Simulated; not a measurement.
System LiPt (space group P-6m2, No. 187); source of the atomic positions: coordinates from a relaxation with the program, DFT PBE+D3(BJ), scalar-relativistic, plane waves, PAW.

```
CELL_PARAMETERS angstrom
2.72885 0.00000 0.00000
-1.36443 2.36326 0.00000
0.00000 0.00000 4.09854
ATOMIC_POSITIONS crystal
Li 0.00000 0.00000 0.50000
Pt 0.66667 0.33333 0.00000
```

Bonds are taken as Li–Li below 3.1 Å, Li–Pt below 2.9 Å and Pt–Pt below 3.1 Å; no other contact counts. Simplification: prune 0- and 1-connected atoms, fold 2-connected ones into links.

What net does this leave?

The result is a uninodal 12-connected, three-periodic net: Li and Pt are 12-connected nodes. It is the hcp net, known from hexagonal close packing. It is a single net, without interpenetration.

```
     node  links  point symbol                  coordination sequence
Li and Pt     12    3²⁴·4³³·5⁹  12 44 96 170 264 380 516 674 852 1052
```

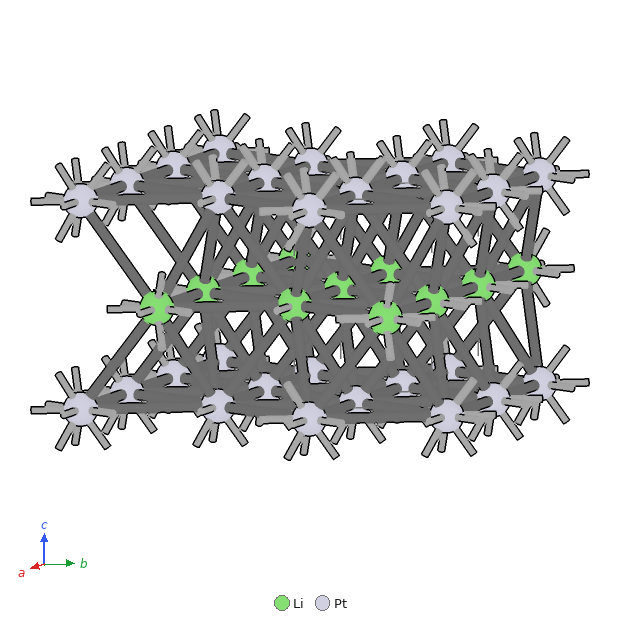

Nodes are coloured by element. Short stubs are edges that leave the cut-out.

Cost: the PBE+D3(BJ) cell relaxation behind this (2 atoms in its input) took 56 s (wall time) on one thread (processor not recorded). The command was `dft run input.yaml --threads 1 --pin off --max-ram 2560MiB --backend cpu --events-out ev --progress --plain --runs-dir out`. The program was a development build.
